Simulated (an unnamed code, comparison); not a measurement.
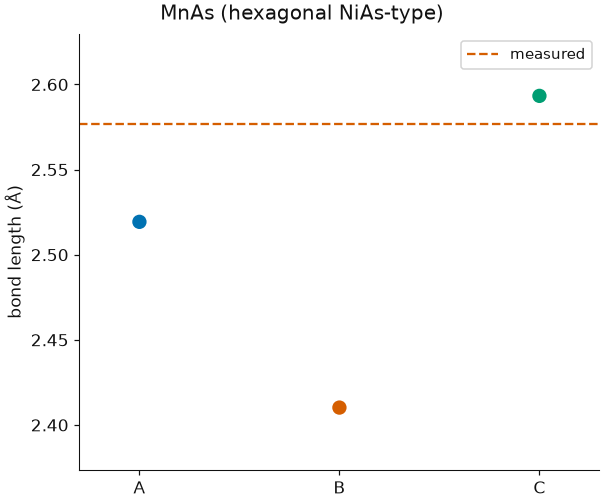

Plotted: distance Mn–As by several levels of theory beside the measured value for MnAs (hexagonal NiAs-type), space group P6_3/mmc (No. 194). The labels are replaced by letters. In alphabetical order the cases are: LDA; PBE; r2SCAN.

Calculation (unnamed code): density functional and related methods for the ideal system with static nuclei, beside a published experiment.

```json
{"setting": "measurement temperature", "value": "300 K"}
```

The measurement: bulk, earlier experiment.

Which letter stands for which level of theory?

A: PBE (2.519 Å); B: LDA (2.410 Å); C: r2SCAN (2.593 Å).

Keep in mind: measured value quoted from an earlier experiment; about the measurement: cited room-temperature literature value; about the measurement and the calculation: same nearest-neighbour distance, room temperature against static lattice; runs made as convergence tests (coarser mesh, lower cutoff, thinner slab) are left out here.

Notes kept with the whole set of runs made for this paper; some concern runs or levels that aren't shown here:
- Anisotropy energies of so light a magnet are too small to be reliable at these settings and are left out.
- Formation energies are given only at levels for which runs of the elements are at hand.
- Several LDA runs start on purpose from the saved state of the run before and warn of a different spin seed; their moments stay within 0.005 μB of the ground state's.
- Several PBE (300 eV and coarse mesh) runs start on purpose from the saved state of the run before and warn of a different spin seed; their moments stay within 0.005 μB of the ground state's.
- Several PBE runs start on purpose from the saved state of the run before and warn of a different spin seed; their moments stay within 0.005 μB of the ground state's.
- The LDA cell ends -18 % in volume from the measured start cell (a check made for this comparison, not a message of the program); values at this cell carry that error.
- The PBE (300 eV and coarse mesh) energy-volume fit is poor and is not used.
- The PBE energy-volume fit is poor and is not used.
- The PBE without spin polarisation cell ends -17 % in volume from the measured start cell (a check made for this comparison, not a message of the program); values at this cell carry that error.
- The PBE without spin polarisation relaxation changes the shape of the cell by up to 6 % along one direction and so leaves the measured structure; properties taken at that cell are left out.
- The couplings of PBE about the ferromagnetic order favour another modulation; the mean field temperature of 843 K belongs to that modulation and is not compared.
- The r2SCAN energy-volume fit is poor and is not used.
- Under LDA the reported kind of order, in which the properties are taken, lies 1.6 meV/atom above the lowest one computed (antiferromagnetic, propagation vector (0, 0, 1/2) of the conventional cell).

Cost: 11 of the runs behind this (unnamed code; inputs of 4 atoms) took 15 s to 4.5 min of wall time each (median 51 s), on 1 to 4 threads of various Arm Neoverse and Intel Xeon processors. Of these: r2SCAN single point, 15 s on 4 threads; r2SCAN fixed-volume relaxation, 25 s on 4 threads; LDA single point, 39 s on 2 threads; PBE single point, 44 s on 2 threads; PBE cell relaxation (4 runs), 35 s to 3.3 min each on 2 to 4 threads; LDA cell relaxation, 77 s on 2 threads. Launch command of the longest: `dft run input.yaml --threads 4 --pin off --max-ram 10240MiB --backend cpu --events-out ev --progress --plain --runs-dir out`. The times give a sense of scale, and aren't a controlled comparison. The hosts were shared with other jobs. The unnamed code was a development build.
